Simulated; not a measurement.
AlNi: several calculations on one system

**1. Relaxation**

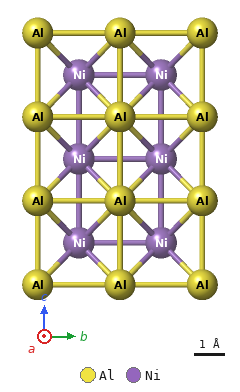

Crystalline AlNi (set up in P4/mmm), before the relaxation. Style: ball-and-stick. Shown: the cell of the calculation, repeated 1 × 2 × 3 with one cell outlined, along the a axis.

Case: biaxial strain in the a-b plane of -1.0 %; c and atoms relaxed.

All numbers below come from an electronic-structure code, DFT r2SCAN, scalar-relativistic, plane waves, PAW.

The input:
```yaml
crystal:
  lattice:
    - [2.8313328267, 0.0, 0.0]
    - [0.0, 2.8313328267, 0.0]
    - [0.0, 0.0, 2.8872374075]
  atoms:
    - { symbol: Al, position: [0.0, 0.0, 0.0] }
    - { symbol: Ni, position: [0.5, 0.5, 0.5] }
basis:
  ecutwfc: 500
kpoints:
  mp_grid: { grid: [18, 18, 18] }
hamiltonian:
  xc: r2scan
scf:
  occupations: { method: gaussian, width: 0.1 }
output:
  forces: true
  stress: true
  eigenvalues: true
relax:
  adjacent_minimum: "off"
  f_tol: 0.008
  max_steps: 40
  cell: { stress_tol: 0.015, fix: [a, b, gamma] }
```

Run as
```bash
dft run input.yaml --threads 1 --pin off --max-ram 2560MiB --backend cpu --events-out ev --progress --plain --runs-dir out
```

Where does the relaxation end?

No atom moves by more than 0.005 Å relative to the cell. Cell: a = b unchanged at 2.831 Å, c 2.887 → 2.908 Å (+0.7 %). Volume +0.7 %. Near-neighbour distances that change, for instance: Al1–Al1 2.887 → 2.908 Å, Ni2–Ni2 2.887 → 2.908 Å, Al1–Ni2 2.468 → 2.474 Å. The space group, which depends on the tolerance, stays P4/mmm (No. 123). After 3 accepted moves (5 points after the start) the energy has fallen by 0.4 meV per atom. All forces vanish by symmetry, so only the cell relaxes. The pressure goes from 2.57 to 1.24 GPa. At 2 points the geometry stayed and the basis and grid were re-selected for the new cell (energy shift of less than 0.05 meV per atom at most each time).

Limits of the set-up: an element that often carries a moment was run without spin polarisation.

**2. Relaxation**

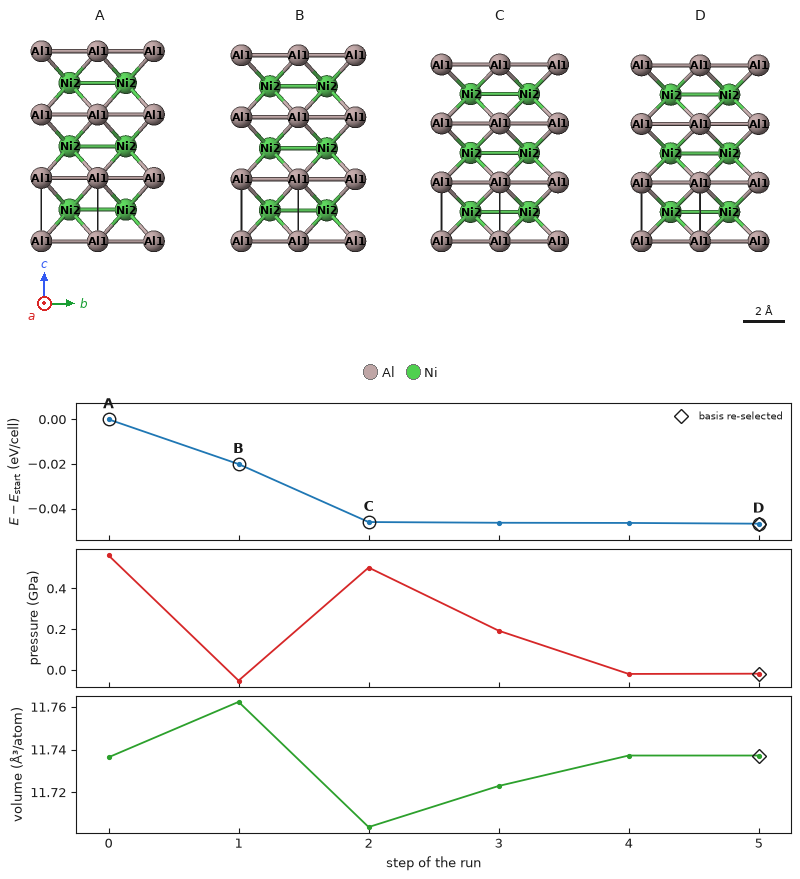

Frames of a relaxation of crystalline AlNi (set up in Cmmm), marked on the history of the run. Style: ball-and-stick. Shown: the cell of the calculation, repeated 1 × 2 × 3 with one cell outlined, along the a axis.

Method: DFT r2SCAN, scalar-relativistic, plane waves, PAW. (plane-wave cutoff 500 eV; k-point mesh 16 × 16 × 14; occupations gaussian; smearing width 0.1 eV; no spin polarisation; cell and atoms relaxed; force threshold 0.005 eV/Å; at most 80 steps)

What happens along the run?

Answer. The atoms keep their places relative to the cell (all moves are under 0.005 Å). The drawn cell changes at constant volume: a = b 2.752 → 2.860 Å (+3.9 %), c 3.099 → 2.870 Å (−7.4 %), γ 90.4° → 90.0°. Among the contacts that change: Al1–Al1 2.752 → 2.860 Å, Ni2–Ni2 2.752 → 2.860 Å, Al1–Ni2 2.493 → 2.480 Å. Within 0.06 Å the space group is P4/mmm at the start and Pm-3m at the end; at a tighter tolerance it can be lower. Over 4 accepted moves (5 points after the start) the energy falls by 46.8 meV per cell of the calculation. All forces vanish by symmetry, so only the cell relaxes. The pressure goes from 0.56 to −0.02 GPa. At 1 point the geometry stayed and the basis and grid were re-selected for the new cell (energy shift of 0.3 meV per cell of the calculation at most each time). The run took 3 min on 1 thread of Intel(R) Xeon(R) Processor @ 2.70GHz, on a shared host, peak memory 0.63 GiB. Energy changes below include the shifts from bases selected anew. From step 0 to 1: volume +0.2 %, energy −20.1 meV per cell of the calculation. From step 1 to 2: volume −0.5 %, energy −26.0 meV per cell of the calculation. From step 2 to 5: volume +0.3 %, energy −0.7 meV per cell of the calculation.

```
step  E − E(0), meV/atom  pressure, GPa  volume, Å³/atom                      note
   0                0.00           0.56           11.736                          
   1              -10.03          -0.05           11.762                          
   2              -23.02           0.50           11.704                          
   3              -23.18           0.19           11.723                          
   4              -23.22          -0.02           11.737                          
   5              -23.39          -0.02           11.737  same geometry, new basis
```

Limits of the set-up: an element that often carries a moment was run without spin polarisation.

**3. Series**

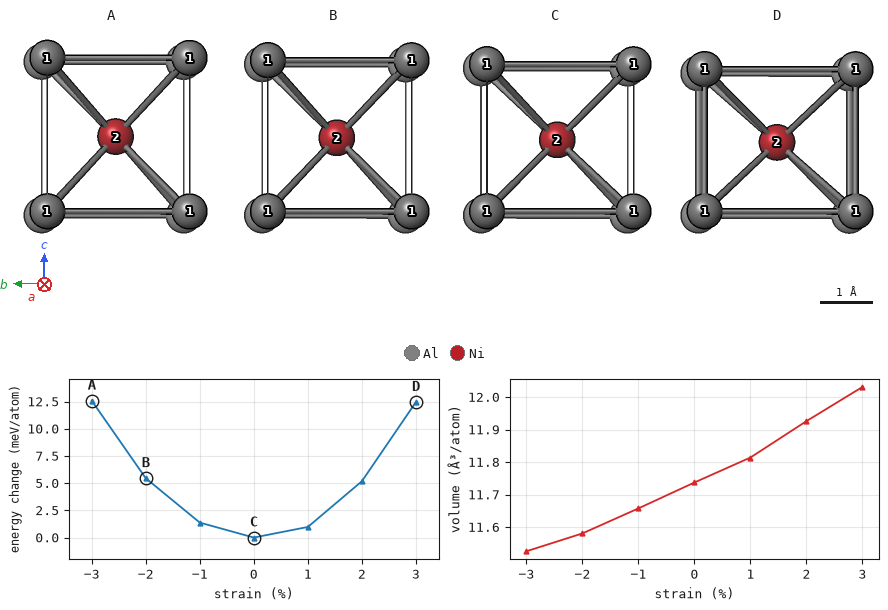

Members of a series of calculations on a crystal of AlNi (set up in P4/mmm), marked on the first curve. Style: ball-and-stick. Shown: the cell of the calculation, from a free direction.

Theory: DFT r2SCAN, scalar-relativistic, plane waves, PAW. Set-up: plane-wave cutoff 500 eV; k-point mesh 18 × 18 × 18; occupations gaussian; smearing width 0.1 eV; no spin polarisation.

> Describe the series.

Biaxial strain in the a–b plane, c and atoms relaxed. A (strain −3.0 %): energy change 12.6 meV/atom, volume 11.53 Å³ per atom. B (strain −2.0 %): energy change 5.5 meV/atom, volume 11.58 Å³ per atom. C (strain 0.0 %): energy change 0.0 meV/atom, volume 11.74 Å³ per atom. D (strain 3.0 %): energy change 12.5 meV/atom, volume 12.03 Å³ per atom. The rest compares A with D. The volume changes by +4.4 %, with a = b 2.774 → 2.946 Å (+6.2 %), c 2.995 → 2.773 Å (−7.4 %). Near-neighbour distances before and after: Al–Al 2.995 → 2.773 Å, Ni–Ni 2.995 → 2.773 Å, Al–Al 2.774 → 2.946 Å.

Limits of the set-up: an element that often carries a moment was run without spin polarisation.
